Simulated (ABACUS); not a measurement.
KCl: single-point calculation at one volume of an equation of state (part 1 of 2)

The run: single-point calculation at one volume of an equation of state of KCl (Pm-3m, 2 atoms in the cell). Method and program: Kohn-Sham DFT of a periodic cell, PBE, PseudoDojo NC SR 0.4.1 PBE standard, no spin polarisation (ABACUS 3.10.1).

The structure derives from a Materials Project entry. It belongs to a series of runs on one base structure; here: volume scaled by 1.04.

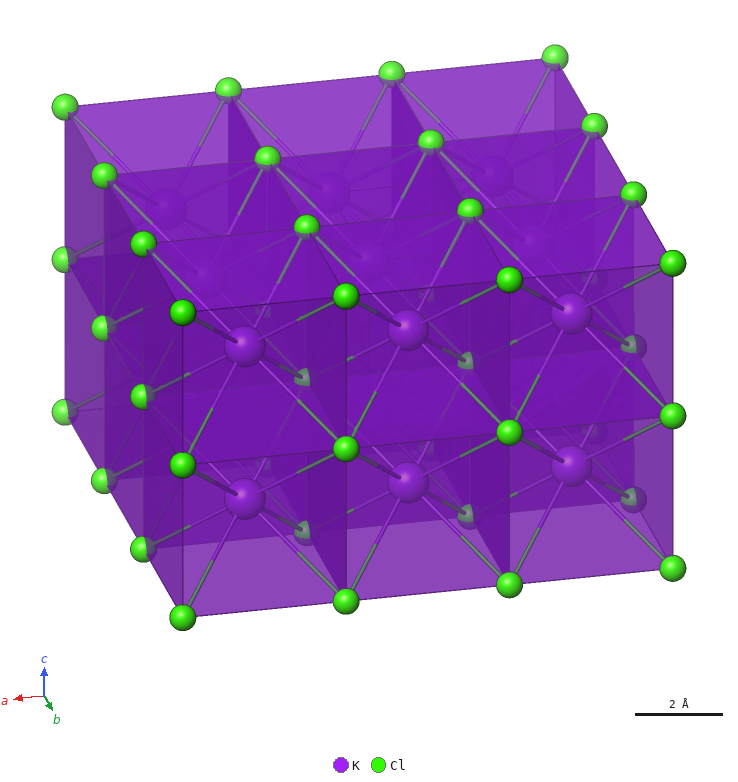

Figure 1. The input geometry (polyhedral view of the cell of the calculation, repeated 2 × 2 × 1, seen at an oblique angle; polyhedra are completed across the faces of the cell).

## Results in brief

```csv
quantity,value
outcome,converged
space group (tolerance 0.01 Å),Pm-3m (221)
electrons treated,16
free energy,−1267.8447 eV
Fermi energy,5.187 eV
gap on the k-point mesh,4.65 eV
pressure,−0.67 GPa
largest force (length of the vector),under 0.001 eV/Å
hardware,"4 threads of AMD EPYC (Zen 3), 24 GiB of memory available, shared host"
```

## Notes

Points of doubt noted for this run: home made orbitals.

## Input
```
INPUT_PARAMETERS
suffix              KCl
calculation         scf
basis_type          lcao
pseudo_dir          ./
orbital_dir         ./
symmetry            1
dft_functional      pbe
ecutwfc             100
pseudo_rcut         10
nspin               1
nbands              12
ks_solver           genelpa
smearing_method     fd
smearing_sigma      0.00367493
scf_thr             1e-07
scf_nmax            100
mixing_type         broyden
mixing_beta         0.7
cal_force           1
cal_stress          1
out_mul             1
```

## File STRU
```
ATOMIC_SPECIES
K 39.0983 K.upf
Cl 35.4500 Cl.upf

NUMERICAL_ORBITAL
K_confined-atom_10au_4s3p2d1f.orb
Cl_confined-atom_7au_3s3p2d1f.orb

LATTICE_CONSTANT
1.8897261246

LATTICE_VECTORS
3.8897175305 0.0000000000 0.0000000000
0.0000000000 3.8897175305 0.0000000000
0.0000000000 0.0000000000 3.8897175305

ATOMIC_POSITIONS
Direct

K
0.0
1
0.0000000000 0.0000000000 0.0000000000 1 1 1

Cl
0.0
1
0.5000000000 0.5000000000 0.5000000000 1 1 1
```

## File KPT
```
K_POINTS
0
Gamma
7 7 7 0 0 0
```

Launched with:
```bash
OMP_NUM_THREADS=1 mpirun -np 4 abacus > log
```

## What the program printed
```
ABACUS v3.10.1

               Atomic-orbital Based Ab-initio Computation at UStc

 ------------------------------------------------------------------------------------

 READING GENERAL INFORMATION
                           global_out_dir = OUT.KCl/
                           global_in_card = INPUT
                               pseudo_dir = ./
                              orbital_dir = ./
                                    DSIZE = 4
                                    GSIZE = 1

 READING UNITCELL INFORMATION
                                    ntype = 2
                  lattice constant (Bohr) = 1.88973
              lattice constant (Angstrom) = 1

 READING ATOM TYPE 1
                               atom label = K
                      L=0, number of zeta = 4
                      L=1, number of zeta = 3
                      L=2, number of zeta = 2
                      L=3, number of zeta = 1
             number of atom for this type = 1

 READING ATOM TYPE 2
                               atom label = Cl
                      L=0, number of zeta = 3
                      L=1, number of zeta = 3
                      L=2, number of zeta = 2
                      L=3, number of zeta = 1
             number of atom for this type = 1

                        TOTAL ATOM NUMBER = 2
DIRECT COORDINATES
    atom                   x                   y                   z     mag                  vx                  vy                  vz
taud_K1            0.0000000000        0.0000000000        0.0000000000  0.0000        0.0000000000        0.0000000000        0.0000000000
taud_Cl1            0.5000000000        0.5000000000        0.5000000000  0.0000        0.0000000000        0.0000000000        0.0000000000

                          Volume (Bohr^3) = 397.147
                             Volume (A^3) = 58.851

 Lattice vectors: (Cartesian coordinate: in unit of a_0)
             +3.88972                  +0                  +0
                   +0            +3.88972                  +0
                   +0                  +0            +3.88972
 Reciprocal vectors: (Cartesian coordinate: in unit of 2 pi/a_0)
            +0.257088                  -0                  +0
                   -0           +0.257088                  -0
                   +0                  -0           +0.257088
 The esolver type has been set to : ksdft_lcao

                PAO radial cut off (Bohr) = 10

 Read in pseudopotential file is K.upf
                     pseudopotential type = NC
          exchange-correlation functional = PBE
                 nonlocal core correction = 1
                        valence electrons = 9
                                     lmax = 2
                           number of zeta = 3
                     number of projectors = 6
                           L of projector = 0
                           L of projector = 0
                           L of projector = 1
                           L of projector = 1
                           L of projector = 2
                           L of projector = 2
                PAO radial cut off (Bohr) = 10

 Read in pseudopotential file is Cl.upf
                     pseudopotential type = NC
          exchange-correlation functional = PBE
                 nonlocal core correction = 1
                        valence electrons = 7
                                     lmax = 2
                           number of zeta = 2
                     number of projectors = 6
                           L of projector = 0
                           L of projector = 0
                           L of projector = 1
                           L of projector = 1
                           L of projector = 2
                           L of projector = 2
     initial pseudo atomic orbital number = 9

 SETUP THE ELECTRONS NUMBER
             electron number of element K = 9
       total electron number of element K = 9
            electron number of element Cl = 7
      total electron number of element Cl = 7
            AUTOSET number of electrons:  = 16
                           occupied bands = 8
                                   NLOCAL = 59
                                   NBANDS = 12
                                   NBANDS = 12
                                   NLOCAL = 59

%%%%%%%%%%%%%%%%%%%%%%%%%%%%%%%%%%%%%%%%%%%%%%%%%%%%%%%%%%%%%%%%%%%%%%%%%%%%%%%%%%%%%%%%%%%%%%%%%%%%%%%%%%
 Warning: the number of valence electrons in pseudopotential > 1 for K: [Ar] 4s1
 Pseudopotentials with additional electrons can yield (more) accurate outcomes, but may be less efficient.
 If you're confident that your chosen pseudopotential is appropriate, you can safely ignore this warning.
%%%%%%%%%%%%%%%%%%%%%%%%%%%%%%%%%%%%%%%%%%%%%%%%%%%%%%%%%%%%%%%%%%%%%%%%%%%%%%%%%%%%%%%%%%%%%%%%%%%%%%%%%%

 SETUP THE PLANE WAVE BASIS
 energy cutoff for charge/potential (unit:Ry) = 400
            fft grid for charge/potential = [ 48, 48, 48 ]
                        fft grid division = [ 4, 4, 4 ]
        big fft grid for charge/potential = [ 12, 12, 12 ]
                                     nbxx = 432
                                     nrxx = 27648

 SETUP PLANE WAVES FOR CHARGE/POTENTIAL
                    number of plane waves = 53715
                         number of sticks = 1725

 PARALLEL PW FOR CHARGE/POTENTIAL
     PROC   COLUMNS(POT)             PW
        1            431          13429
        2            432          13430
        3            431          13427
        4            431          13429
 --------------- sum -------------------
        4           1725          53715
                            number of |g| = 456
                                  max |g| = 36.1536
                                  min |g| = 0

----------- Double Check Mixing Parameters Begin ------------
mixing_type: broyden
mixing_beta: 0.7
mixing_gg0: 1
mixing_gg0_min: 0.1
mixing_ndim: 8
----------- Double Check Mixing Parameters End ------------

 LATTICE VECTORS: (CARTESIAN COORDINATE: IN UNIT OF A0)
             +3.88972                  +0                  +0
                   +0            +3.88972                  +0
                   +0                  +0            +3.88972
                       right hand lattice = 1
                                   NORM_A = 3.88972
                                   NORM_B = 3.88972
                                   NORM_C = 3.88972
                           ALPHA (DEGREE) = 90
                           BETA  (DEGREE) = 90
                           GAMMA (DEGREE) = 90

 The lattice vectors have been changed (STRU_SIMPLE.cif)

(for optimal symmetric configuration:)
                             BRAVAIS TYPE = 1
                     BRAVAIS LATTICE NAME = 01. Cubic P (simple)
                                    ibrav = 1
                                    IBRAV = 1
                                  BRAVAIS = SIMPLE CUBIC
                       LATTICE CONSTANT A = 3.88972
Original cell was already a primitive cell.
                        ROTATION MATRICES = 48
              PURE POINT GROUP OPERATIONS = 48
                   SPACE GROUP OPERATIONS = 48
                              POINT GROUP = O_h
               POINT GROUP IN SPACE GROUP = O_h

 SETUP K-POINTS
                                    nspin = 1
                   Input type of k points = Monkhorst-Pack(Gamma)
                                   nkstot = 343
                       right hand lattice = 1
(for reciprocal lattice: )
                             BRAVAIS TYPE = 1
                     BRAVAIS LATTICE NAME = 01. Cubic P (simple)
                                    ibrav = 1
                       right hand lattice = 1
(for k-lattice: )
                             BRAVAIS TYPE = 1
                     BRAVAIS LATTICE NAME = 01. Cubic P (simple)
                                    ibrav = 1
                       right hand lattice = 1
                        ROTATION MATRICES = 48
                               nkstot_ibz = 20
K-POINTS REDUCTION ACCORDING TO SYMMETRY
     IBZ    DIRECT_X    DIRECT_Y    DIRECT_Z  WEIGHT  ibz2bz
       1  0.00000000  0.00000000  0.00000000  0.0029       0
       2  0.14285714  0.00000000  0.00000000  0.0175       1
       3  0.28571429  0.00000000  0.00000000  0.0175       2
       4  0.42857143  0.00000000  0.00000000  0.0175       3
       5  0.14285714  0.14285714  0.00000000  0.0350       8
       6  0.28571429  0.14285714  0.00000000  0.0700       9
       7  0.42857143  0.14285714  0.00000000  0.0700      10
       8  0.28571429  0.28571429  0.00000000  0.0350      16
       9  0.42857143  0.28571429  0.00000000  0.0700      17
      10  0.42857143  0.42857143  0.00000000  0.0350      24
      11  0.14285714  0.14285714  0.14285714  0.0233      57
      12  0.28571429  0.14285714  0.14285714  0.0700      58
      13  0.14285714  0.14285714  0.42857143  0.0700      59
      14  0.28571429  0.14285714  0.28571429  0.0700      65
      15  0.42857143  0.28571429  0.14285714  0.1399      66
      16  0.42857143  0.42857143  0.14285714  0.0700      73
      17  0.28571429  0.28571429  0.28571429  0.0233     114
      18  0.42857143  0.28571429  0.28571429  0.0700     115
      19  0.42857143  0.28571429  0.42857143  0.0700     122
      20  0.42857143  0.42857143  0.42857143  0.0233     171

                               nkstot now = 20
[... K-POINTS DIRECT COORDINATES: 20 rows ...]

           k-point number in this process = 20
       minimum distributed K point number = 20
[... stars of the k points ...]

[... K-POINTS CARTESIAN COORDINATES: 20 rows ...]

[... K-POINTS DIRECT COORDINATES: 20 rows ...]

 SETUP PLANE WAVES FOR WAVE FUNCTIONS
     energy cutoff for wavefunc (unit:Ry) = 100
              fft grid for wave functions = [ 48, 48, 48 ]
                    number of plane waves = 8121
                         number of sticks = 489

 PARALLEL PW FOR WAVE FUNCTIONS
     PROC   COLUMNS(POT)             PW
        1            122           2030
        2            122           2030
        3            122           2030
        4            123           2031
 --------------- sum -------------------
        4            489           8121

 SET NONLOCAL PSEUDOPOTENTIAL PROJECTORS
 SET NONLOCAL PSEUDOPOTENTIAL PROJECTORS
 max number of nonlocal projetors among all species is 6

 -------------------------------------------
 SELF-CONSISTENT
 -------------------------------------------

 SETUP SEARCHING RADIUS FOR PROGRAM TO SEARCH ADJACENT ATOMS
                  longest orb rcut (Bohr) = 10
   longest nonlocal projector rcut (Bohr) = 1.78
                     search radius (Bohr) = 23.6
              searching radius is (Bohr)) = 23.6
         searching radius unit is (Bohr)) = 1.89
                         PeriodicBoundary = 1
                        Radius(unit:lat0) = 12.5
                                   glayer = [ 5, 5, 5 ]
                             glayer_minus = [ 4, 4, 4 ]

Find the coordinate range of the input atom(unit:lat0).
                                  min_tau = [ -15.6, -15.6, -15.6 ]
                                  max_tau = [ 17.5, 17.5, 17.5 ]
                                BoxNumber = [ 9, 9, 9 ]
```
